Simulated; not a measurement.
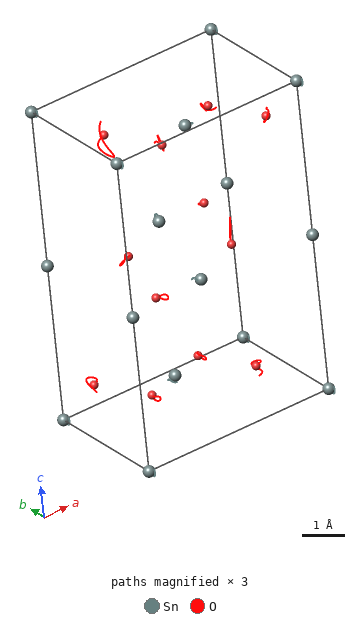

Molecular dynamics of an 18-atom cell of SnO₂ (set up in P4_2/mnm), 76 fs long. Lines trace each atom's path, in the colour of its element; spheres stand at the starting positions. The excursions are magnified 3 times. Seen slightly off an axis in the simulation cell.

Method: DFT PBE, scalar-relativistic, plane waves, PAW. Run with plane-wave cutoff 420 eV; k-point mesh 2 × 2 × 2; Fermi-Dirac smearing 0.0388 eV; volume 1.01 times that of the reference cell; constant energy (NVE); velocities drawn for 450 K; time step 2 fs.

The input:
```yaml
crystal:
  lattice:
    - [0.0, -4.7530888199, 3.1969861243]
    - [-4.7530888199, 0.0, 3.1969861243]
    - [-4.7530888199, -4.7530888199, -3.1969861243]
  atoms:
    - { symbol: Sn, position: [0.3333333333, 0.3333333333, 0.6666666667] }
    - { symbol: Sn, position: [0.6666666667, 0.6666666667, 0.3333333333] }
    - { symbol: Sn, position: [0.0, 0.0, 0.0] }
    - { symbol: Sn, position: [0.3333333333, 0.3333333333, 0.1666666667] }
    - { symbol: Sn, position: [0.6666666667, 0.6666666667, 0.8333333333] }
    - { symbol: Sn, position: [1.0, 1.0, 0.5] }
    - { symbol: O, position: [0.23146, 0.23146, 0.46292] }
    - { symbol: O, position: [0.5647933333, 0.5647933333, 0.1295866667] }
    - { symbol: O, position: [0.8981266667, 0.8981266667, 0.7962533333] }
    - { symbol: O, position: [0.0277133333, 0.6389533333, 0.1666666667] }
    - { symbol: O, position: [0.3610466667, 0.9722866667, 0.8333333333] }
    - { symbol: O, position: [0.69438, 0.30562, 0.5] }
    - { symbol: O, position: [0.1018733333, 0.1018733333, 0.2037466667] }
    - { symbol: O, position: [0.4352066667, 0.4352066667, 0.8704133333] }
    - { symbol: O, position: [0.76854, 0.76854, 0.53708] }
    - { symbol: O, position: [0.6389533333, 0.0277133333, 0.1666666667] }
    - { symbol: O, position: [0.9722866667, 0.3610466667, 0.8333333333] }
    - { symbol: O, position: [0.30562, 0.69438, 0.5] }
basis:
  ecutwfc: 420
kpoints:
  mp_grid: { grid: [2, 2, 2], shift: [0.5, 0.5, 0.5] }
hamiltonian:
  xc: pbe
scf:
  occupations: { method: fermi_dirac, width: 0.0388 }
  lower_state_search: "off"
  convergence: { dr2_threshold: 1.0e-07 }
output:
  forces: true
  stress: true
md:
  timestep: 2.0
  n_steps: 38
  ensemble: nve
  temperature: 450.0
  initial_velocities: maxwell_boltzmann
  seed: 1667
```

Launched with:
```bash
dft run input.yaml --threads 4 --pin off --max-ram 5120MiB --backend cpu --events-out ev --progress --plain --runs-dir out
```

What do the traces tell about the motion?

Answer. Root-mean-square distances from the starting positions over the second half, with the common drift of all atoms taken out: O 0.09 Å, Sn 0.07 Å. The run lasts only 76 fs, too short to tell vibration from diffusion. The mean temperature in the second half is 216 K (standard deviation 86 K). The first frame carries almost no forces, so kinetic energy first flows into potential energy: the temperature drops from 450 to 156 K within 16 fs, and without a thermostat its mean stays below the start. The potential energy still changes at the end, so equilibrium isn't shown. The potential energy in the second half lies on average 28.8 meV per atom above the first frame. The mean pressure there is 9.2 GPa. The total energy stays between 0 and 0.32 meV per atom of its start. A straight-line fit has a slope that amounts to +0.025 meV per atom over 76 fs (under 0.1 % of the mean kinetic energy), and the ripple about it is 0.7 % of the kinetic energy's fluctuation. With a drift under 2 % and a ripple under 7 %, the integration is accurate.

Cost: the PBE dynamics run behind this (18 atoms in its input) took 47 s of wall time on 4 threads (processor not recorded). The program was a development build.
